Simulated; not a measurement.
**Two runs on Al**

System: Al (C2/m, 3 atoms in the cell).
Method of the first run: DFT LDA, scalar-relativistic, plane waves, PAW, no spin polarisation.

The structure derives from a Materials Project entry. Text and figures count atoms from 1; the logs count them from 0 in places.

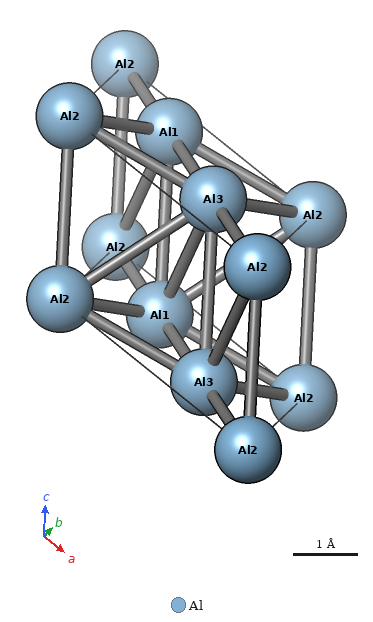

Figure 1. The structure (ball-and-stick view of the cell of the calculation, seen slightly off an axis; atoms are numbered from 1 in the order of the input). Near neighbours in the crystal (not all of them lie inside the picture): Al has 12 Al at 2.62 to 2.88 Å.

**Input, the first run**
```yaml
crystal:
  lattice:
    - [4.5319482457, 0.0, -0.01703561]
    - [-2.2659741228, 3.9248100381, 0.008517805]
    - [-1.5200949778, 0.0, 2.4496782934]
  atoms:
    - { symbol: Al, position: [0.3333333333, 0.6666666667, 0.0] }
    - { symbol: Al, position: [0.0, 0.0, 0.0] }
    - { symbol: Al, position: [0.6666666667, 0.3333333333, 0.0] }
basis:
  ecutwfc: 420
kpoints:
  mp_grid: { grid: [9, 9, 14] }
hamiltonian:
  xc: lda
scf:
  occupations: { method: gaussian, width: 0.1 }
output:
  forces: true
  stress: true
  eigenvalues: true
```

Launched with:
```bash
dft run input.yaml --threads 4 --pin off --max-ram 8192MiB --backend cpu --events-out ev --progress --plain --runs-dir out
```

Hardware: 4 threads of Intel Xeon (Sapphire Rapids), 192 GiB of memory available, shared host.

**Output, shortened to warnings, some set-up lines, iterations and results (the first run)**
```
Basis set: ecut = 420 eV, 853 PW (Γ)
Symmetry: 12 space group operations
k-points: 320 of 1134
Initial density: superposition of atomic densities (neutral atoms: chi_scale 0, normalization atom), corrected by the library's trained network
[...]
SCF iter   1: F=—  HF=-1538.342202 eV  |F-HF|=—  |Δ(HF+E_count)|=         —  Δρ=4.07e-3  dr2=7.17e-3  ethr=1.77e-3  ⟨swp⟩=5.6  Hψ=22944  notcnv=0
SCF iter   2: F=—  HF=-1538.340235 eV  |F-HF|=—  |Δ(HF+E_count)|=   1.97e-3  Δρ=2.52e-3  dr2=2.85e-3  ethr=7.97e-5  ⟨swp⟩=1.0  Hψ=5440  notcnv=0
SCF iter   3: F=—  HF=-1538.338989 eV  |F-HF|=—  |Δ(HF+E_count)|=   1.25e-3  Δρ=1.33e-4  dr2=6.67e-6  ethr=3.16e-5  ⟨swp⟩=2.0  Hψ=4025  notcnv=0
SCF iter   4: F=—  HF=-1538.338984 eV  |F-HF|=—  |Δ(HF+E_count)|=   5.10e-6  Δρ=1.13e-5  dr2=4.93e-8  ethr=7.41e-8  ⟨swp⟩=1.5  Hψ=3010  notcnv=0
SCF iter   5: F=-1538.338984 eV  HF=-1538.338984 eV  |F-HF|=3.82e-10  |Δ(HF+E_count)|=   1.95e-8  Δρ=1.67e-6  dr2=1.11e-9  ethr=5.47e-10  ⟨swp⟩=2.1  Hψ=3801  notcnv=0
SCF iter   6: F=-1538.338984 eV  HF=-1538.338984 eV  |F-HF|=4.09e-12  |Δ(HF+E_count)|=  3.50e-10  Δρ=1.26e-7  dr2=8.19e-12  ethr=1.24e-11  ⟨swp⟩=2.6  Hψ=10246  notcnv=0
SCF 1 converged in 6 iterations: F = -1538.338984 eV  dr2 = 8.19e-12
SCF converged after 6 iterations
Free energy (F): -1538.338984 eV
Harris-Foulkes:  -1538.338984 eV  (|F-HF|=4.09e-12)
Internal energy: -1538.335117 eV  (E = F + TS)
E sigma→0 (E₀):  -1538.337051 eV
Entropy (-TS):   -0.003867 eV (-1.289 meV/atom)
Fermi energy:    9.085125 eV
--- Per-component energies (eV) ---
  E_band       = 39.080928
  E_kinetic    = 75.233867
  E_local      = 32.562011  (includes V_loc(G=0)·N_el)
  E_nonlocal   = 34.315791
  E_hartree    = 0.595776
  E_xc         = -120.853947
  E_vxc        = -91.424558  (∫ρ·V_xc dr)
  E_paw        = -1330.727190  (= ΣΔE_a)
  E_vpaw       = -12.797719  (= ΣTr[D̂ρ^β])
  E_aug_tail   = -0.000013  (compensation charges beyond the density's cutoff)
  E_ewald      = -229.628561
  E_core_change = 0.167150  (= ΣΔE_core)
  E_smearing   = -0.003867  (= −TS)
  E_closure    = 0.000000  (closes the sum)
  Σ components = -1538.338984   (vs F -1538.338984, Δ=0.00e0)
--- Forces (eV/Å), atoms counted from 1 ---
  atom   1  Al     0.00000000     0.00000000     0.00000000
  atom   2  Al     0.00000000     0.00000000     0.00000000
  atom   3  Al    -0.00000000     0.00000000    -0.00000000
  max |Σ_I F_I| component: 1.29e-24 eV/Å
--- Stress (GPa, compression-positive) ---
       17.573360       0.000000      -0.071998
        0.000000      17.984395       0.000000
       -0.071998       0.000000      -0.033824
  P = ⅓ Tr σ = 11.8413 GPa (118.413 kbar)
```

The input of the second run differs as follows (lines with − go, lines with + come):
```diff
-  mp_grid: { grid: [9, 9, 14] }
+  mp_grid: { grid: [7, 7, 11] }
+  mixing: { algorithm: anderson, beta: 0.3, ndim: 4 }
+accuracy: medium
```

How does the second run compare with the first run?

The free energy of the second run is 7.1 meV per atom higher, the joint effect of these numerical settings. The number of SCF iterations is the same. The irreducible k-points go from 320 to 156.

**Output, shortened to warnings, some set-up lines, iterations and results (the second run)**
```
Basis set: ecut = 420 eV, 853 PW (Γ)
Symmetry: 12 space group operations
k-points: 156 of 539
Initial density: superposition of atomic densities (neutral atoms: chi_scale 0, normalization atom), corrected by the library's trained network
[...]
SCF iter   1: F=—  HF=-1538.320694 eV  |F-HF|=—  |Δ(HF+E_count)|=         —  Δρ=4.02e-3  dr2=6.88e-3  ethr=1.77e-3  ⟨swp⟩=5.6  Hψ=11177  notcnv=0
SCF iter   2: F=—  HF=-1538.319447 eV  |F-HF|=—  |Δ(HF+E_count)|=   1.25e-3  Δρ=3.10e-3  dr2=4.15e-3  ethr=7.65e-5  ⟨swp⟩=1.0  Hψ=2652  notcnv=0  κ⁻¹=1.0e0(r=1)
SCF iter   3: F=—  HF=-1538.317678 eV  |F-HF|=—  |Δ(HF+E_count)|=   1.77e-3  Δρ=3.35e-4  dr2=2.18e-5  ethr=4.61e-5  ⟨swp⟩=2.0  Hψ=2039  notcnv=0  κ⁻¹=2.6e-5(r=2)
SCF iter   4: F=—  HF=-1538.317639 eV  |F-HF|=—  |Δ(HF+E_count)|=   3.90e-5  Δρ=2.23e-4  dr2=8.35e-6  ethr=2.43e-7  ⟨swp⟩=1.0  Hψ=1334  notcnv=0  κ⁻¹=2.0e-5(r=3)
SCF iter   5: F=—  HF=-1538.317622 eV  |F-HF|=—  |Δ(HF+E_count)|=   1.72e-5  Δρ=1.29e-5  dr2=2.21e-8  ethr=1.11e-9  ⟨swp⟩=4.4  Hψ=7131  notcnv=0  κ⁻¹=5.6e-8(r=3)
SCF iter   6: F=-1538.317621 eV  HF=-1538.317621 eV  |F-HF|=5.48e-8  |Δ(HF+E_count)|=   1.39e-6  Δρ=2.77e-6  dr2=2.03e-9  ethr=2.46e-10  ⟨swp⟩=5.1  Hψ=7350  notcnv=0
SCF 1 converged in 6 iterations: F = -1538.317621 eV  dr2 = 2.03e-9
SCF converged after 6 iterations
Stability not checked: this state was not tested for a lower state beside it, because the mixer in use, unlike msr1, does not test its closes by its own steps (another_mixer; see scf.mixing.algorithm and scf.lower_state_search)
Free energy (F): -1538.317621 eV
Harris-Foulkes:  -1538.317621 eV  (|F-HF|=5.48e-8)
Internal energy: -1538.311625 eV  (E = F + TS)
E sigma→0 (E₀):  -1538.314623 eV
Entropy (-TS):   -0.005996 eV (-1.999 meV/atom)
Fermi energy:    9.088902 eV
--- Per-component energies (eV) ---
  E_band       = 39.100908
  E_kinetic    = 75.249645
  E_local      = 32.580177  (includes V_loc(G=0)·N_el)
  E_nonlocal   = 34.298840
  E_hartree    = 0.592246
  E_xc         = -120.851357
  E_vxc        = -91.421683  (∫ρ·V_xc dr)
  E_paw        = -1330.719752  (= ΣΔE_a)
  E_vpaw       = -12.790763  (= ΣTr[D̂ρ^β])
  E_aug_tail   = -0.000013  (compensation charges beyond the density's cutoff)
  E_ewald      = -229.628561
  E_core_change = 0.167150  (= ΣΔE_core)
  E_smearing   = -0.005996  (= −TS)
  E_closure    = -0.000000  (closes the sum)
  Σ components = -1538.317621   (vs F -1538.317621, Δ=0.00e0)
--- Forces (eV/Å), atoms counted from 1 ---
  atom   1  Al     0.00000000     0.00000000     0.00000000
  atom   2  Al     0.00000000     0.00000000     0.00000000
  atom   3  Al     0.00000000    -0.00000000     0.00000000
  max |Σ_I F_I| component: 4.32e-24 eV/Å
--- Stress (GPa, compression-positive) ---
       18.389993      -0.000000       0.506971
       -0.000000      17.472185      -0.000000
        0.506971      -0.000000      -0.410021
  P = ⅓ Tr σ = 11.8174 GPa (118.174 kbar)
```

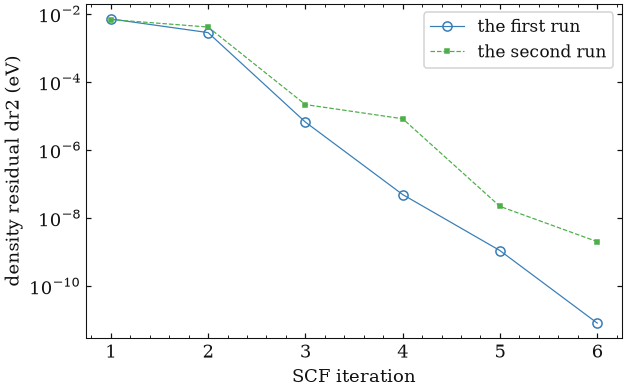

Figure 2. Convergence of the two runs: density residual dr2 against the SCF iteration. The first run takes 6 iterations in all, and the second run takes 6.

**The two runs side by side**

```csv
quantity,the first run,the second run
outcome,converged,converged
free energy per atom (eV),−512.7797,−512.7725
"energy per atom, smearing taken to zero (eV)",−512.7790,−512.7715
gap on the mesh (eV),0.00,0.00
pressure (GPa),11.84,11.82
largest force (eV/Å),0.000,0.000
SCF iterations,6,6
irreducible k-points,320,156
plane waves at Γ,853,853
wall time (shared host),1.6 s,1.1 s
```

For the second run: These settings are looser than, or depart from, a standard set-up, so the numbers are not reference values for this system.
